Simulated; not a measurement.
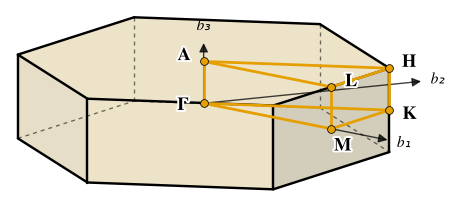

Crystal: Eu, coordinates from a relaxation with DFT PBE, scalar-relativistic, plane waves, PAW; the starting structure was generated, so it need not be a known form of this composition. The figure shows the first Brillouin zone with its special points and a band path. Symmetry computed with spglib at a tolerance of 0.002 Å; standard conventional cell.

Labels and path follow the convention of Hinuma et al. (2017), as computed by seekpath; the arrows show the directions of the reciprocal primitive vectors b₁, b₂, b₃.

Question: Which Bravais lattice has this zone?

Answer: A primitive hexagonal lattice (hP; extended symbol hP2). The zone is a hexagonal prism in its combinatorial type: 8 faces (6 with 4 edges, 2 with 6 edges), 18 edges, 12 vertices.

Question: In which order does the conventional band path visit the special points?

Answer: Γ–M–K–Γ–A–L–H–A | L–M | H–K

Run time: the PBE cell relaxation behind this (4 atoms in its input) needed 50 s on 2 threads (processor not recorded). The program was a development build.
